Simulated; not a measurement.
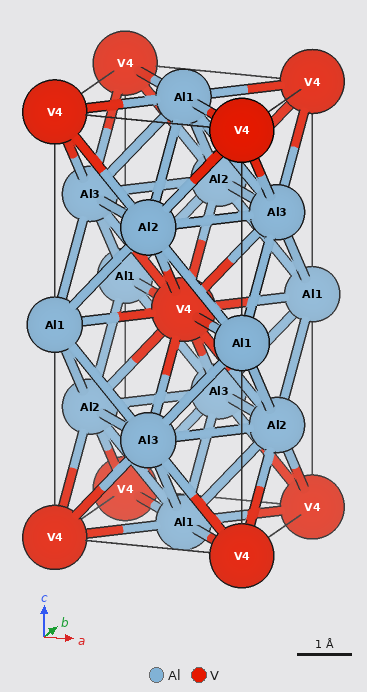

Reference structure: a crystal of Al$_{3}$V (set up in I4/mmm). The picture is a ball-and-stick view of the conventional cell (2 times the calculation's cell), seen slightly off an axis. Lengths and directions refer to the drawn axes.

These are results of DFT PBE, scalar-relativistic, plane waves, PAW, not measurements. Settings: plane-wave cutoff 420 eV; k-point mesh 16 × 16 × 16; occupations gaussian; smearing width 0.1 eV; no spin polarisation.

Change: The volume is changed by −6.0 %. The cell's shape and the atoms are relaxed at that volume.

What does the calculation give for the changed structure?

Answer. The energy rises by 22.1 meV per atom. Pressure: 0.0 GPa before, 8.5 GPa after. Both are metals. The drawn cell changes as follows: a = b 3.768 → 3.692 Å (−2.0 %), c 8.310 → 8.135 Å (−2.1 %); the volume changes by −6.0 %. The atoms keep their places relative to the cell (all moves are under 0.005 Å). Near-neighbour distances before and after: Al–Al 2.805 → 2.747 Å, Al–V 2.805 → 2.747 Å, Al–V 2.664 → 2.611 Å, Al–Al 2.664 → 2.611 Å. The space group stays I4/mmm (No. 139).

The changed structure in the same view:

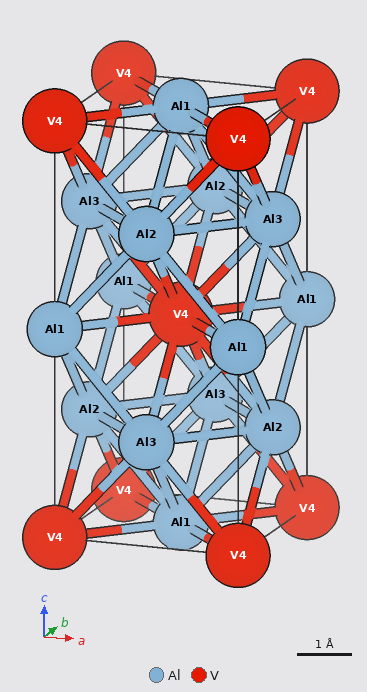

Wall time of the runs with 4 atoms in the input: PBE fixed-volume relaxation, 49 s; PBE cell relaxation, 69 s. They ran on one thread of Arm Neoverse V2. Launch command: `dft run input.yaml --threads 1 --pin off --max-ram 2560MiB --backend cpu --events-out ev --progress --plain --runs-dir out`. Each time covers all that its run computed. The hosts were shared, and the program was a development build.
